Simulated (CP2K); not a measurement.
# Sn2Pt (Fm-3m) in CP2K: equation of state

How stiff is Sn2Pt in PBE, and what volume does it want? The cell is scaled to several volumes.

Everything below comes from runs of CP2K 2026.2. Logs are shortened: lines on timing, memory, paths and dates and some standing lists are left out, and cuts for length are marked.

## 1. The crystal as given

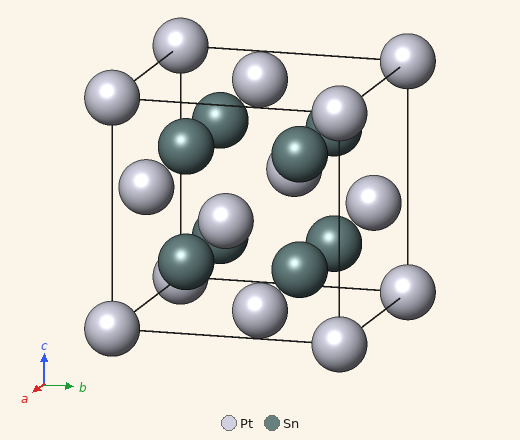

The structure, seen slightly off an axis (platinum light grey, tin teal).

## 2. Single point, PBE, 22.10 Å³/atom

Contents of sn2pt_eos.inp:

```
&GLOBAL
  PROJECT sn2pt_eos
  RUN_TYPE ENERGY_FORCE
  PRINT_LEVEL LOW
&END GLOBAL
&FORCE_EVAL
  METHOD QS
  STRESS_TENSOR ANALYTICAL
  &DFT
    BASIS_SET_FILE_NAME BASIS_MOLOPT_UZH
    POTENTIAL_FILE_NAME POTENTIAL_UZH
    &MGRID
      CUTOFF 450
      REL_CUTOFF 60
      NGRIDS 4
    &END MGRID
    &QS
      METHOD GPW
      EPS_DEFAULT 1.0E-10
    &END QS
    &KPOINTS
      SCHEME MONKHORST-PACK 7 7 7
      GAMMA_CENTERED T
      SYMMETRY T
      SYMMETRY_BACKEND SPGLIB
    &END KPOINTS
    &SCF
      SCF_GUESS ATOMIC
      EPS_SCF 1.0E-6
      MAX_SCF 100
      ADDED_MOS 15
      CHOLESKY OFF
      EPS_EIGVAL 1.0E-7
      &DIAGONALIZATION ON
        ALGORITHM STANDARD
      &END DIAGONALIZATION
      &MIXING ON
        METHOD BROYDEN_MIXING
        ALPHA 0.4
        BETA 1.5
        NBUFFER 8
      &END MIXING
      &SMEAR ON
        METHOD FERMI_DIRAC
        ELECTRONIC_TEMPERATURE [K] 580.226
      &END SMEAR
    &END SCF
    &XC
      &XC_FUNCTIONAL PBE
      &END XC_FUNCTIONAL
    &END XC
    &PRINT
      &KPOINTS ON
      &END KPOINTS
      &MULLIKEN ON
      &END MULLIKEN
      &MO ON
        ENERGIES T
        OCCUPATION_NUMBERS T
        &EACH
          QS_SCF 0
        &END EACH
        ADD_LAST NUMERIC
      &END MO
    &END PRINT
  &END DFT
  &SUBSYS
    &CELL
      A 4.5431610691 0.0000000000 0.0000000000
      B 2.2715805346 3.9344928993 0.0000000000
      C 2.2715805346 1.3114976331 3.7094754795
      PERIODIC XYZ
    &END CELL
    &COORD
      Pt  0.0000000000 0.0000000000 0.0000000000
      Sn  6.8147416037 3.9344928993 2.7821066096
      Sn  2.2715805346 1.3114976331 0.9273688699
    &END COORD
    &KIND Pt
      BASIS_SET TZVP-MOLOPT-PBE-GTH-q18
      POTENTIAL GTH-PBE-q18
    &END KIND
    &KIND Sn
      BASIS_SET TZVP-MOLOPT-PBE-GTH-q4
      POTENTIAL GTH-PBE-q4
    &END KIND
    &PRINT
      &ATOMIC_COORDINATES ON
      &END ATOMIC_COORDINATES
      &CELL ON
      &END CELL
    &END PRINT
  &END SUBSYS
  &PRINT
    &FORCES ON
    &END FORCES
    &STRESS_TENSOR ON
    &END STRESS_TENSOR
  &END PRINT
&END FORCE_EVAL
```

Potentials or basis: POTENTIAL_UZH Pt GTH-PBE-q18, Sn GTH-PBE-q4; TZVP-MOLOPT-PBE-GTH basis.

Command:

```
OMP_NUM_THREADS=1 cp2k.psmp -i sn2pt_eos.inp -o sn2pt_eos.out
```

sn2pt_eos.out:

```text

 CP2K| version string:                                       CP2K version 2026.2
 CP2K| Input file name                                             sn2pt_eos.inp

 GLOBAL| Force Environment number                                              1
 GLOBAL| Basis set file name                                    BASIS_MOLOPT_UZH
 GLOBAL| Potential file name                                       POTENTIAL_UZH
 GLOBAL| MM Potential file name                                     MM_POTENTIAL
 GLOBAL| Coordinate file name                                      __STD_INPUT__
 GLOBAL| Method name                                                        CP2K
 GLOBAL| Project name                                                  sn2pt_eos
 GLOBAL| Run type                                                   ENERGY_FORCE
 GLOBAL| FFT library                                                       FFTW3
[... 8 lines left out ...]
 GLOBAL| CPU model name                                                  UNKNOWN

 CELL| Volume [angstrom^3]:                                            66.307004
 CELL| Vector a [angstrom]:       4.543     0.000     0.000   |a| =     4.543161
 CELL| Vector b [angstrom]:       2.272     3.934     0.000   |b| =     4.543161
 CELL| Vector c [angstrom]:       2.272     1.311     3.709   |c| =     4.543161
 CELL| Angle (b,c), alpha [degree]:                                    60.000000
 CELL| Angle (a,c), beta  [degree]:                                    60.000000
 CELL| Angle (a,b), gamma [degree]:                                    60.000000
 CELL| Numerically orthorhombic:                                              NO
 CELL| Periodicity                                                           XYZ

 CELL_REF| Volume [angstrom^3]:                                        66.307004
 CELL_REF| Vector a [angstrom     4.543     0.000     0.000   |a| =     4.543161
 CELL_REF| Vector b [angstrom     2.272     3.934     0.000   |b| =     4.543161
 CELL_REF| Vector c [angstrom     2.272     1.311     3.709   |c| =     4.543161
 CELL_REF| Angle (b,c), alpha [degree]:                                60.000000
 CELL_REF| Angle (a,c), beta  [degree]:                                60.000000
 CELL_REF| Angle (a,b), gamma [degree]:                                60.000000
 CELL_REF| Numerically orthorhombic:                                          NO
 CELL_REF| Periodicity                                                       XYZ
[... 9 lines left out ...]
 TOTAL NUMBERS AND MAXIMUM NUMBERS

  Total number of            - Atomic kinds:                                   2
                             - Atoms:                                          3
                             - Shell sets:                                     3
                             - Shells:                                        25
                             - Primitive Cartesian functions:                 14
                             - Cartesian basis functions:                     77
                             - Spherical basis functions:                     69

  Maximum angular momentum of- Orbital basis functions:                        3
                             - Local part of the GTH pseudopotential:          2
                             - Non-local part of the GTH pseudopotential:      5

 MODULE QUICKSTEP: ATOMIC COORDINATES IN ANGSTROM

   Atom Kind Element         X             Y             Z       Z(eff)     Mass
      1    1 Pt   78      0.000000      0.000000      0.000000  18.0000 195.0840
      2    2 Sn   50      6.814742      3.934493      2.782107   4.0000 118.7100
      3    2 Sn   50      2.271581      1.311498      0.927369   4.0000 118.7100

 SCF PARAMETERS         Density guess:                                    ATOMIC
[... 9 lines left out ...]
                        --------------------------------------------------------
                        level_shift [a.u.]:                             0.000000
                        added MOs                                        15    0
                        --------------------------------------------------------
                        Mixing method:                            BROYDEN_MIXING
[... 11 lines left out ...]
 *******************************************************************************
 BRILLOUIN| K-point scheme                                        Monkhorst-Pack
 BRILLOUIN| K-Point grid                                             7    7    7
 BRILLOUIN| Gamma-centered k-point mesh                                     ON
 BRILLOUIN| K-point symmetry accuracy                               0.100000E-05
 BRILLOUIN| K-Point point group symmetrization                                ON
 BRILLOUIN| Symmetry backend                                             SPGLIB
 BRILLOUIN| Symmetry reduction method                                    SPGLIB
 BRILLOUIN| Wavefunction type                                            COMPLEX
 BRILLOUIN| List of Kpoints [2 Pi/Bohr]                                       20
 BRILLOUIN| Number           Weight            X              Y              Z
 BRILLOUIN|     1           0.02332       -0.42857       -0.42857       -0.42857
 BRILLOUIN|     2           0.06997       -0.42857       -0.42857       -0.28571
 BRILLOUIN|     3           0.06997       -0.42857       -0.42857       -0.14286
 BRILLOUIN|     4           0.01749       -0.42857       -0.42857        0.00000
 BRILLOUIN|     5           0.03499       -0.42857       -0.42857        0.14286
 BRILLOUIN|     6           0.06997       -0.42857       -0.42857        0.28571
[... 12 lines left out ...]
 BRILLOUIN|    19           0.01749       -0.14286       -0.14286        0.00000
 BRILLOUIN|    20           0.00292        0.00000        0.00000        0.00000
 *******************************************************************************

 Extrapolation method: initial_guess

 Number of electrons:                                                         26
 Number of occupied orbitals:                                                 13
 Number of molecular orbitals:                                                28

 Number of orbital functions:                                                 69
 Number of independent orbital functions:                                     69

 SCF WAVEFUNCTION OPTIMIZATION

  Step     Update method      Time    Convergence         Total energy    Change
  ------------------------------------------------------------------------------
     1 NoMix/Diag. 0.40E+00    2.4     0.43856569      -127.7366915422 -1.28E+02
     2 Broy./Diag. 0.40E+00    2.6     0.06235076      -128.4250083546 -6.88E-01
     3 Broy./Diag. 0.40E+00    2.6     0.02984490      -127.6294621806  7.96E-01
     4 Broy./Diag. 0.40E+00    2.6     0.05481408      -127.1998125822  4.30E-01
     5 Broy./Diag. 0.40E+00    2.6     0.00629754      -127.1940162606  5.80E-03
     6 Broy./Diag. 0.40E+00    2.6     0.00868252      -127.2244462411 -3.04E-02
     7 Broy./Diag. 0.40E+00    2.6     0.00183022      -127.2188938383  5.55E-03
     8 Broy./Diag. 0.40E+00    2.6     0.00181795      -127.2174408750  1.45E-03
     9 Broy./Diag. 0.40E+00    2.6     0.00014503      -127.2270480805 -9.61E-03
    10 Broy./Diag. 0.40E+00    2.6     0.00007580      -127.2285690062 -1.52E-03
    11 Broy./Diag. 0.40E+00    2.6     0.00005475      -127.2281915309  3.77E-04
    12 Broy./Diag. 0.40E+00    2.6     0.00000483      -127.2283882284 -1.97E-04
    13 Broy./Diag. 0.40E+00    2.6     0.00001555      -127.2283975381 -9.31E-06
    14 Broy./Diag. 0.40E+00    2.6     0.00000042      -127.2284012069 -3.67E-06

  *** SCF run converged in    14 steps ***

  Electronic density on regular grids:        -26.0000000013       -0.0000000013
  Core density on regular grids:               25.9999999953       -0.0000000047
  Total charge density on r-space grids:       -0.0000000059
  Total charge density g-space grids:          -0.0000000059

  Overlap energy of the core charge distribution:               0.00000000234895
  Self energy of the core charge distribution:               -197.63104578527495
  Core Hamiltonian energy:                                     43.91972748307909
  Hartree energy:                                              40.38572114751271
  Exchange-correlation energy:                                -13.90248083616889
  Electronic entropic energy:                                  -0.00032321834989
  Fermi energy:                                                 0.31007205012542

  Total energy:                                              -127.22840120686104
  Total energy (extrapolated to T->0):                       -127.22823959768608

 MO| EIGENVALUES AND OCCUPATION NUMBERS FOR K POINT 1
 MO|
 MO|  Index      Eigenvalue [a.u.]        Eigenvalue [eV]             Occupation
 MO|      1              -3.320585             -90.357708               2.000000
 MO|      2              -1.656523             -45.076273               2.000000
 MO|      3              -1.656430             -45.073758               2.000000
 MO|      4              -1.656430             -45.073757               2.000000
 MO|      5              -0.056444              -1.535931               2.000000
 MO|      6               0.004272               0.116235               2.000000
[... 20 lines left out ...]
 MO|     27               0.999441              27.196162               0.000000
 MO|     28               1.020137              27.759338               0.000000
 MO| Sum:                                                              26.000158
 MO| E(Fermi):            0.310072 a.u.          8.437490 eV

 MO| EIGENVALUES AND OCCUPATION NUMBERS FOR K POINT 2
 MO|
 MO|  Index      Eigenvalue [a.u.]        Eigenvalue [eV]             Occupation
 MO|      1              -3.320584             -90.357687               2.000000
 MO|      2              -1.656510             -45.075926               2.000000
 MO|      3              -1.656440             -45.074027               2.000000
 MO|      4              -1.656437             -45.073934               2.000000
 MO|      5              -0.061378              -1.670181               2.000000
 MO|      6               0.020046               0.545489               2.000000
[... 405 lines left out ...]
 MO| EIGENVALUES AND OCCUPATION NUMBERS FOR K POINT 14
 MO|
 MO|  Index      Eigenvalue [a.u.]        Eigenvalue [eV]             Occupation
 MO|      1              -3.320586             -90.357741               2.000000
 MO|      2              -1.656484             -45.075210               2.000000
 MO|      3              -1.656422             -45.073542               2.000000
 MO|      4              -1.656422             -45.073540               2.000000
 MO|      5              -0.093422              -2.542133               2.000000
 MO|      6               0.047063               1.280660               2.000000
[... 20 lines left out ...]
 MO|     27               0.897884              24.432668               0.000000
 MO|     28               1.157549              31.498514               0.000000
 MO| Sum:                                                              24.108502
 MO| E(Fermi):            0.310072 a.u.          8.437490 eV

 [... the levels of further k-points ...]

 !-----------------------------------------------------------------------------!
                     Mulliken Population Analysis

 #  Atom  Element  Kind  Atomic population                           Net charge
       1     Pt       1         18.659553                             -0.659553
       2     Sn       2          3.670224                              0.329776
       3     Sn       2          3.670224                              0.329776
 # Total charge                             26.000000                 -0.000000

 !-----------------------------------------------------------------------------!

 ENERGY| Total FORCE_EVAL ( QS ) energy [hartree]           -127.228400806354230

 FORCES| Atomic forces [hartree/bohr]
 FORCES|   Atom     x               y               z               |f|
 FORCES|      1  1.56454312E-10  2.81096267E-09 -2.96340452E-09   4.08751214E-09
 FORCES|      2 -1.16128637E-09 -8.70845296E-09  1.39298720E-08   1.64689730E-08
 FORCES|      3  1.00444023E-09  5.89712820E-09 -1.09663453E-08   1.24918273E-08
 FORCES| Sum    -3.91832980E-13 -3.62080961E-13  1.22179166E-13
 FORCES| Total atomic force                                       5.47323903E-13

 STRESS| Analytical stress tensor [bar]
 STRESS|                        x                   y                   z
 STRESS|      x        8.33766423611E+04   1.23492003021E-01   7.29123058655E-02
 STRESS|      y        1.23492003021E-01   8.33763098535E+04   1.43066335849E-01
 STRESS|      z        7.29123058655E-02   1.43066335849E-01   8.33760074288E+04
 STRESS| 1/3 Trace                                             8.33763198811E+04
 STRESS| Determinant                                           5.79599718811E+14

 STRESS| Eigenvectors and eigenvalues of the analytical stress tensor [bar]
 STRESS|                        1                   2                   3
 STRESS| Eigenvalues   8.33759497195E+04   8.33763071492E+04   8.33767027747E+04
 STRESS|      x          -0.034216050024     -0.387916742045      0.921059098626
 STRESS|      y          -0.358821565970      0.864919653746      0.350943124109
 STRESS|      z           0.932778830010      0.318487980630      0.168787026986
```

Run time: 44 s. Hardware: 1 thread of Arm Neoverse V1, shared host; peak memory 0.36 GiB.

Results:

```
Free energy            : -3462.0609 eV
Pressure               : 8.3 GPa
Band gap on the k mesh : none (metal or under the smearing width)
Mulliken charges       : Pt -0.66; Sn +0.33 e
```

Caveat: Mulliken charges move with the basis; the basis of atomic orbitals isn't converged, which shifts pressures, moduli and gaps.

## 3. Single point, PBE, 21.66 Å³/atom (volume scaled by 0.98)

sn2pt_eos.inp: that of step 2 with these lines changed.

```diff
@@ -11,2 +11,3 @@
     POTENTIAL_FILE_NAME POTENTIAL_UZH
+    WFN_RESTART_FILE_NAME previous-RESTART.kp
     &MGRID
@@ -27,3 +28,3 @@
     &SCF
-      SCF_GUESS ATOMIC
+      SCF_GUESS RESTART
       EPS_SCF 1.0E-6
@@ -68,5 +69,5 @@
     &CELL
-      A 4.5431610691 0.0000000000 0.0000000000
-      B 2.2715805346 3.9344928993 0.0000000000
-      C 2.2715805346 1.3114976331 3.7094754795
+      A 4.5126691365 0.0000000000 0.0000000000
+      B 2.2563345683 3.9080861110 0.0000000000
+      C 2.2563345683 1.3026953703 3.6845789208
       PERIODIC XYZ
@@ -75,4 +76,4 @@
       Pt  0.0000000000 0.0000000000 0.0000000000
-      Sn  6.8147416037 3.9344928993 2.7821066096
-      Sn  2.2715805346 1.3114976331 0.9273688699
+      Sn  6.7690037048 3.9080861110 2.7634341906
+      Sn  2.2563345683 1.3026953703 0.9211447302
     &END COORD
```

Potentials or basis: POTENTIAL_UZH Pt GTH-PBE-q18, Sn GTH-PBE-q4; TZVP-MOLOPT-PBE-GTH basis.

Command:

```
OMP_NUM_THREADS=1 cp2k.psmp -i sn2pt_eos.inp -o sn2pt_eos.out
```

Run time: 40 s. Hardware: 1 thread of Arm Neoverse V1, shared host; peak memory 0.36 GiB.

The run converged. Its results:

* Free energy: -3461.9806 eV
* Pressure: 11.1 GPa
* Band gap on the k mesh: none (metal or under the smearing width)
* Mulliken charges: Pt -0.66; Sn +0.33 e

Caveat: Mulliken charges move with the basis; the basis of atomic orbitals isn't converged, which shifts pressures, moduli and gaps.

## 4. Single point, PBE, 22.54 Å³/atom (volume scaled by 1.02)

sn2pt_eos.inp: that of step 3 with these lines changed.

```diff
@@ -69,5 +69,5 @@
     &CELL
-      A 4.5126691365 0.0000000000 0.0000000000
-      B 2.2563345683 3.9080861110 0.0000000000
-      C 2.2563345683 1.3026953703 3.6845789208
+      A 4.5732491053 0.0000000000 0.0000000000
+      B 2.2866245527 3.9605499030 0.0000000000
+      C 2.2866245527 1.3201833010 3.7340422582
       PERIODIC XYZ
@@ -76,4 +76,4 @@
       Pt  0.0000000000 0.0000000000 0.0000000000
-      Sn  6.7690037048 3.9080861110 2.7634341906
-      Sn  2.2563345683 1.3026953703 0.9211447302
+      Sn  6.8598736580 3.9605499030 2.8005316936
+      Sn  2.2866245527 1.3201833010 0.9335105646
     &END COORD
```

Command:

```
OMP_NUM_THREADS=1 cp2k.psmp -i sn2pt_eos.inp -o sn2pt_eos.out
```

Run time: 38 s. Hardware: 1 thread of Arm Neoverse V1, shared host; peak memory 0.36 GiB.

The run converged. Its results:

```yaml
Free_energy: -3462.1194 eV
Pressure: 5.8 GPa
Band_gap_on_the_k_mesh: none (metal or under the smearing width)
Mulliken_charges: Pt -0.66; Sn +0.33 e
```

Caveat: Mulliken charges move with the basis; the basis of atomic orbitals isn't converged, which shifts pressures, moduli and gaps.

## 5. Single point, PBE, 21.22 Å³/atom (volume scaled by 0.96)

sn2pt_eos.inp: that of step 4 with these lines changed.

```diff
@@ -69,5 +69,5 @@
     &CELL
-      A 4.5732491053 0.0000000000 0.0000000000
-      B 2.2866245527 3.9605499030 0.0000000000
-      C 2.2866245527 1.3201833010 3.7340422582
+      A 4.4817594737 0.0000000000 0.0000000000
+      B 2.2408797369 3.8813175578 0.0000000000
+      C 2.2408797369 1.2937725193 3.6593412868
       PERIODIC XYZ
@@ -76,4 +76,4 @@
       Pt  0.0000000000 0.0000000000 0.0000000000
-      Sn  6.8598736580 3.9605499030 2.8005316936
-      Sn  2.2866245527 1.3201833010 0.9335105646
+      Sn  6.7226392106 3.8813175578 2.7445059651
+      Sn  2.2408797369 1.2937725193 0.9148353217
     &END COORD
```

Command:

```
OMP_NUM_THREADS=1 cp2k.psmp -i sn2pt_eos.inp -o sn2pt_eos.out
```

Wall time 44 s (1 thread of Arm Neoverse V1, shared host); peak memory 0.36 GiB.

The run converged. Its results:

```
Free energy            : -3461.8762 eV
Pressure               : 14.2 GPa
Band gap on the k mesh : none (metal or under the smearing width)
Mulliken charges       : Pt -0.65; Sn +0.33 e
```

Caveat: Mulliken charges move with the basis; the basis of atomic orbitals isn't converged, which shifts pressures, moduli and gaps.

[end of part 1 of 2]
